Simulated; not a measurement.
# LiIn$_{16}$P$_{16}$: single-point calculation (part 2 of 2)

Continued. System: LiIn$_{16}$P$_{16}$ (defect cell, 33 atoms in the cell). Method: DFT, PBE, plane waves, PAW, spin-polarised; cutoff 420 eV, 1×1×1 k-mesh, Gaussian smearing of 0.02 eV, collinear spins. The structure derives from a Materials Project entry. Some settings of this run were made unusual or wrong on purpose.

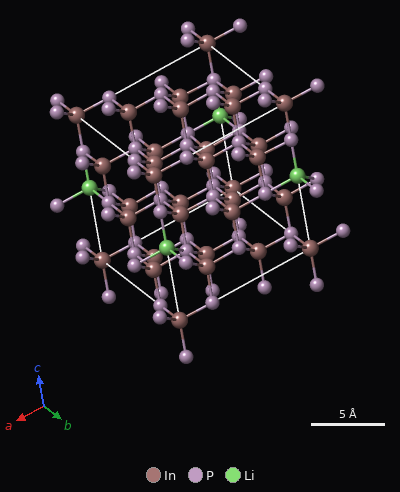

Fig. 1: The structure as given in the input (ball-and-stick view of the cell of the calculation, seen at an oblique angle; bonded neighbours outside the cell are drawn too). An atom can appear more than once, as a periodic image.

**Output, continued**
```
Per-site moments (μB) at R_I (Å): [(0.0025860203779445395, 1.058714050855418), (0.0019779611147179347, 1.0601406486744123), (0.001986099669763311, 1.059937816535951), (0.050307131555116485, 1.0607062807160577), (0.001993876057839979, 1.0598949877218116), (0.002549916183384127, 1.0589497931848528), (0.0025717729687652255, 1.0587003699223996), (0.05019693443904048, 1.0606258931274177), (0.0020076995790392588, 1.060271767812664), (0.002601909090190338, 1.058126888899517), (0.05027085218264185, 1.0605235163320563), (0.0019988813347048425, 1.0603609759860844), (0.002641861416331669, 1.0586598856073066), (0.002005223219667806, 1.0601883913228014), (0.05035676377757636, 1.0609211597825066), (0.0025191893409237266, 1.0591377031459033), (0.013871730590900268, 1.0548767975496232), (0.01333065344269964, 1.0586629327965227), (0.013109390717660135, 1.0586598856073066), (0.013692513191031042, 1.0543532255339838), (0.01290730787971452, 1.058779766516869), (0.014148681277919014, 1.0540021967793776), (0.013113519519499886, 1.0589599094668796), (0.012902653976249186, 1.0593885852064298), (0.012870536177477385, 1.0591615704555652), (0.013405409562883601, 1.0591514795378023), (0.012919399981757026, 1.0587003699223996), (0.013077958256428891, 1.0589497931848528), (0.013526360735484353, 1.052804995064881), (0.013264898876796572, 1.058714050855418), (0.012979062032691896, 1.058126888899517), (0.012804477010881282, 1.0591377031459033), (0.027281783108435487, 1.052804995064881)]
Free energy (F): -101868.078428 eV
Harris-Foulkes:  -101868.078428 eV  (|F-HF|=3.20e-10)
Internal energy: -101868.078346 eV  (E = F + TS)
E sigma→0 (E₀):  -101868.078387 eV
Entropy (-TS):   -0.000081 eV (-0.002 meV/atom)
Fermi energy:    7.795747 eV
--- Per-component energies (eV) ---
  E_band       = -1020.884186
  E_kinetic    = 5026.337474
  E_local      = -22845.488924  (includes V_loc(G=0)·N_el)
  E_nonlocal   = 6388.971794
  E_hartree    = 8991.404328
  E_xc         = -4430.250742
  E_vxc        = -2563.547645  (∫ρ·V_xc dr)
  E_paw        = -75624.019876  (= ΣΔE_a)
  E_vpaw       = -5009.966987  (= ΣTr[D̂ρ^β])
  E_aug_tail   = 0.000467  (compensation charges beyond the density's cutoff)
  E_ewald      = -19375.032868
  E_smearing   = -0.000081  (= −TS)
  E_closure    = 0.000000  (closes the sum)
  Σ components = -101868.078428   (vs F -101868.078428, Δ=0.00e0)
--- Forces (eV/Å), atoms counted from 1 ---
  atom   1  In    -0.00221866     0.00667864     0.03206719
  atom   2  In    -0.00092893    -0.00059042     0.00556159
  atom   3  In    -0.01000442    -0.00001593     0.00376637
  atom   4  In    -0.02004897     0.00608020     0.01824097
  atom   5  In    -0.00868811    -0.00062820    -0.00220286
  atom   6  In    -0.03897863    -0.00414324    -0.01171025
  atom   7  In    -0.00411897    -0.00522769    -0.03251847
  atom   8  In     0.02179192     0.00838519    -0.01576840
  atom   9  In    -0.00311883    -0.00039730    -0.00107244
  atom  10  In     0.03450163    -0.00547492    -0.00687948
  atom  11  In     0.01583865    -0.02433645     0.01163422
  atom  12  In    -0.00127336     0.00369695     0.00137465
  atom  13  In    -0.00389895     0.02818860     0.00344059
  atom  14  In     0.00291697     0.00462837    -0.00273797
  atom  15  In    -0.01634200    -0.01778239    -0.01443174
  atom  16  In    -0.00284774    -0.04266242     0.00058536
  atom  17  P     -0.08125540     0.08010599    -0.08556213
  atom  18  P      0.08998952     0.02674625     0.08476374
  atom  19  P     -0.08875805     0.02052374    -0.09016889
  atom  20  P      0.08765001    -0.06918189    -0.08033157
  atom  21  P     -0.08252826    -0.08060726     0.02537387
  atom  22  P      0.08103479     0.07924887     0.08297597
  atom  23  P     -0.08362964     0.09094999    -0.02502399
  atom  24  P      0.08826778    -0.01764209    -0.08446673
  atom  25  P     -0.02080442    -0.08040252     0.09299736
  atom  26  P      0.01902876     0.08997804     0.08429395
  atom  27  P      0.08830028    -0.08553043    -0.02322265
  atom  28  P     -0.01694554     0.09439229    -0.08520257
  atom  29  P     -0.07725938    -0.08768237     0.08007382
  atom  30  P      0.08816866     0.09173681     0.01819573
  atom  31  P      0.03321987    -0.08159145    -0.07889851
  atom  32  P     -0.08385841    -0.02431269     0.08953000
  atom  33  Li    -0.00320195    -0.00313004     0.00532381
  max |Σ_I F_I| component: 5.30e-7 eV/Å
--- Band table (eV) ---
  k-point 0 ↑: bands = ["-39.3882", "-7.7722", "-7.7719", "-7.7713", "-7.7547", "-7.7542", "-7.7537", "-7.7529", "-7.7405", "-7.7398", "-7.7391", "-7.7204", "-7.7201", "-7.7200", "-7.7054", "-7.7052", "-7.6654", "-7.6464", "-7.6458", "-7.6451", "-7.6169", "-7.6166", "-7.6166", "-7.6017", "-7.6014", "-7.6009", "-7.5983", "-7.5941", "-7.5940", "-7.5848", "-7.5847", "-7.5846", "-7.5822", "-7.5820", "-7.5819", "-7.5772", "-7.5767", "-7.5761", "-7.5760", "-7.5755",
      "-7.5737", "-7.5734", "-7.5552", "-7.5491", "-7.5491", "-7.5490", "-7.5291", "-7.5288", "-7.5287", "-7.4952", "-7.4945", "-7.4944", "-7.4941", "-7.4807", "-7.4805", "-7.4733", "-7.4733", "-7.4730", "-7.4696", "-7.4694", "-7.4689", "-7.4671", "-7.4669", "-7.4643", "-7.4637", "-7.4635", "-7.4537", "-7.4532", "-7.4456", "-7.4456", "-7.4448", "-7.4447", "-7.4446", "-7.3652", "-7.3650", "-7.3650", "-7.3647", "-7.3639", "-7.3638", "-7.3594",
      "-7.3594", "-3.9523", "-3.8865", "-3.8858", "-3.8852", "-3.8843", "-3.8830", "-3.1640", "-3.1629", "-3.1621", "-3.1467", "-2.5246", "-2.5241", "-2.5232", "-2.4667", "-2.4655", "-2.4644", "0.9539", "0.9608", "0.9621", "0.9634", "1.0372", "1.0382", "1.0535", "1.0591", "1.0595", "1.0602", "3.1403", "3.1561", "3.1568", "3.1574", "3.1652", "3.1653", "3.5982", "3.6589", "3.6593", "3.6600", "3.6958", "3.6962", "3.7270",
      "3.7282", "3.7285", "3.7782", "3.7789", "3.7791", "5.0052", "5.0059", "5.0064", "5.1629", "5.1641", "5.1649", "5.1652", "5.1659", "5.1666", "5.1931", "5.1938", "5.1943", "5.5416", "5.5427", "5.5436", "5.5459", "5.5461", "5.5744", "5.5754", "5.5764", "7.7511", "7.8441", "7.8447", "7.8459", "8.8418", "8.9505", "8.9509", "8.9518", "8.9611", "8.9620", "9.3632", "9.3645", "9.3653", "9.3764", "9.4851",
      "9.4863", "10.4449", "10.4455", "10.4460", "10.5899", "10.5911", "10.6812", "10.6815", "10.6845", "10.7052", "10.7072", "10.7083", "10.7498", "11.0598", "11.0616", "11.0637", "11.2042", "11.2044", "11.2654", "11.2677"]
  k-point 0 ↓: bands = ["-39.3544", "-7.7690", "-7.7686", "-7.7680", "-7.7526", "-7.7508", "-7.7502", "-7.7494", "-7.7381", "-7.7373", "-7.7366", "-7.7170", "-7.7167", "-7.7166", "-7.7009", "-7.7007", "-7.6602", "-7.6447", "-7.6441", "-7.6434", "-7.6152", "-7.6149", "-7.6148", "-7.6003", "-7.6000", "-7.5995", "-7.5930", "-7.5915", "-7.5914", "-7.5820", "-7.5817", "-7.5816", "-7.5777", "-7.5775", "-7.5772", "-7.5769", "-7.5766", "-7.5756", "-7.5755", "-7.5751",
      "-7.5691", "-7.5688", "-7.5555", "-7.5482", "-7.5482", "-7.5481", "-7.5278", "-7.5275", "-7.5274", "-7.4953", "-7.4827", "-7.4827", "-7.4825", "-7.4758", "-7.4756", "-7.4728", "-7.4727", "-7.4724", "-7.4675", "-7.4672", "-7.4499", "-7.4454", "-7.4452", "-7.4445", "-7.4406", "-7.4400", "-7.4397", "-7.4312", "-7.4282", "-7.4281", "-7.4279", "-7.4239", "-7.4239", "-7.3373", "-7.3371", "-7.3371", "-7.3367", "-7.3359", "-7.3358", "-7.3317",
      "-7.3316", "-3.9299", "-3.8650", "-3.8645", "-3.8631", "-3.8625", "-3.8609", "-3.1460", "-3.1451", "-3.1440", "-3.1190", "-2.5050", "-2.5045", "-2.5035", "-2.4475", "-2.4462", "-2.4453", "0.9800", "0.9814", "0.9825", "1.0087", "1.0496", "1.0505", "1.0647", "1.0932", "1.0937", "1.0944", "3.1614", "3.1817", "3.1823", "3.1830", "3.1865", "3.1866", "3.6382", "3.6862", "3.6865", "3.6873", "3.7377", "3.7382", "3.7390",
      "3.7399", "3.7404", "3.8020", "3.8027", "3.8028", "5.0264", "5.0271", "5.0276", "5.1805", "5.1818", "5.1827", "5.1850", "5.1858", "5.1865", "5.2150", "5.2158", "5.2162", "5.5610", "5.5622", "5.5633", "5.5677", "5.5678", "5.5896", "5.5908", "5.5918", "7.8569", "7.8575", "7.8584", "7.8635", "8.8855", "8.9704", "8.9711", "8.9718", "9.0218", "9.0226", "9.3996", "9.4137", "9.4150", "9.4155", "9.5017",
      "9.5030", "10.4869", "10.4875", "10.4879", "10.6105", "10.6118", "10.7122", "10.7124", "10.7156", "10.7307", "10.7327", "10.7338", "10.7736", "11.1186", "11.1201", "11.1218", "11.2353", "11.2355", "11.2728", "11.2749"]
```

**What the run reported**

| quantity | value |
| --- | --- |
| outcome | converged |
| electrons treated | 291 |
| free energy | −101868.0784 eV |
| Fermi energy | 7.796 eV |
| gap on the k-point mesh | 0.09 eV |
| net moment of the cell | 1.00 μB |
| integrated absolute moment | 1.11 μB |
| largest force (length of the vector) | 0.143 eV/Å |
| wall time | 7.4 s (CPU time 28 s) |
| peak memory | 1.8 GiB |

This input holds a deliberate fault: one k-point for a small cell (`kpoints.mp_grid.grid`). One point cannot sample the zone of a small cell. The program still converged; that alone doesn't make its numbers results for the intended system. The mesh needn't hold the band edges, so the true gap of this method can differ.

Hardware used: 4 threads of Intel Xeon Platinum 8488C (Sapphire Rapids). The host was shared with other jobs. The program was a development build.
